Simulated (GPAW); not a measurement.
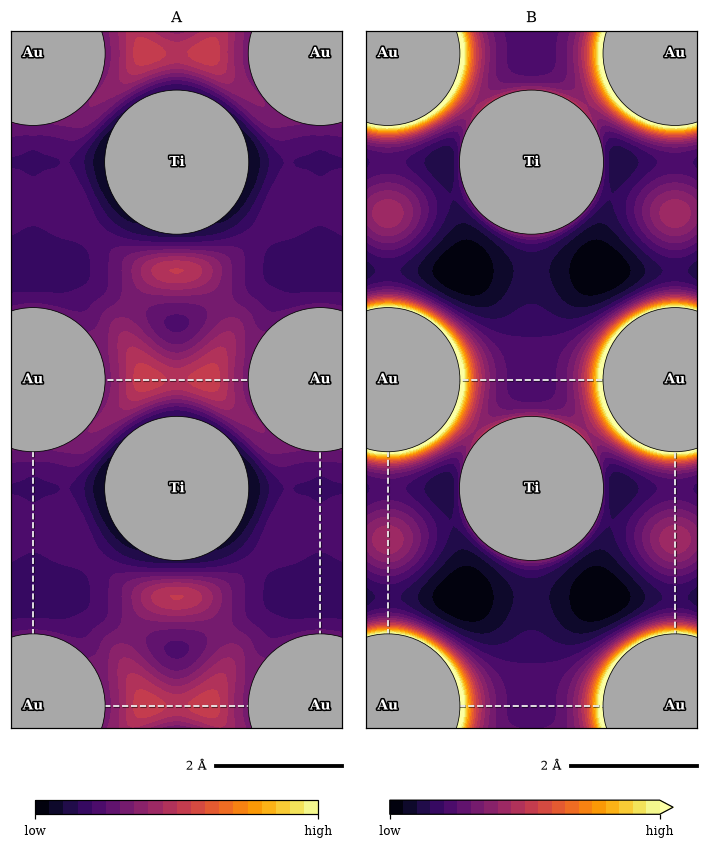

TiAu: 2 fields on the (110) plane of the conventional cell, with unlabelled colour scales. Grey discs cover the atomic cores.

Space group P-6m2; a cell that goes back to a database of computed crystals (as listed there, or changed since), not necessarily the ambient phase.

All numbers below come from GPAW, Kohn-Sham DFT of a periodic cell, PBE, GPAW PAW data sets (gpaw-data 1.2.1).

The calculation's input:

```
from ase import Atoms
from ase.dft.bandgap import bandgap
from ase.io import write
from ase.units import Bohr, GPa
from gpaw import GPAW, PW
from gpaw.elf import elf_from_dft_calculation

atoms = Atoms(['Au', 'Ti'],
              cell=[[2.9864759274, 0.0, 0.0],
                    [-1.4932379637, 2.5863640209, 0.0],
                    [0.0, 0.0, 4.554018]],
              scaled_positions=[[0.3333333333, 0.6666666667, 0.5],
                                [0.0, 0.0, 0.0]],
              pbc=True)

calc = GPAW(mode=PW(600),
            xc='PBE',
            kpts={'size': (10, 10, 6), 'gamma': True},
            occupations={'name': 'fermi-dirac', 'width': 0.05},
            nbands=24,
            convergence={'density': 1e-05, 'energy': 1e-05},
            maxiter=150,
            txt='gpaw.txt')
atoms.calc = calc
energy = atoms.get_potential_energy()
forces = atoms.get_forces()
stress = atoms.get_stress()
calc.write('gs.gpw')
write('result.traj', atoms)
print(f'Energy: {energy:.6f} eV')
print('Forces (eV/A):')
print(forces.round(4))
print('Stress (GPa):', (stress / GPa).round(3))
print('Fermi level:', round(calc.get_fermi_level(), 4), 'eV')
print(f'Gap: {bandgap(calc)[0]:.4f} eV, direct: {bandgap(calc, direct=True)[0]:.4f} eV')

# fields on the real-space grid
write('density.cube', atoms, data=calc.get_pseudo_density() * Bohr**3)
write('potential.cube', atoms, data=calc.get_electrostatic_potential())
write('elf.cube', atoms, data=elf_from_dft_calculation(calc).data)
```

Launched as:

```sh
OMP_NUM_THREADS=1 python run.py
```

Below, planes, directions and counts refer to the conventional cell (a = 2.99 Å, b = 2.99 Å, c = 4.55 Å, α = 90.00°, β = 90.00°, γ = 120.00°).

Q: Which field does each panel show? The fields are: electron localisation function and valence pseudo-density.

A: Panel A: electron localisation function. Panel B: valence pseudo-density. From the grid: Ti–Au (2.86 Å): ρ at the midpoint is about 0.26 e/Å³, with its minimum of 0.23 e/Å³ about 1.2 Å from Ti; the ELF is about 0.30 at the midpoint.

Timing: the PBE single point behind this (2 atoms in its input) took 23 s of wall time on one thread of Intel Xeon Platinum 8581C (Emerald Rapids). The host was shared with other jobs.
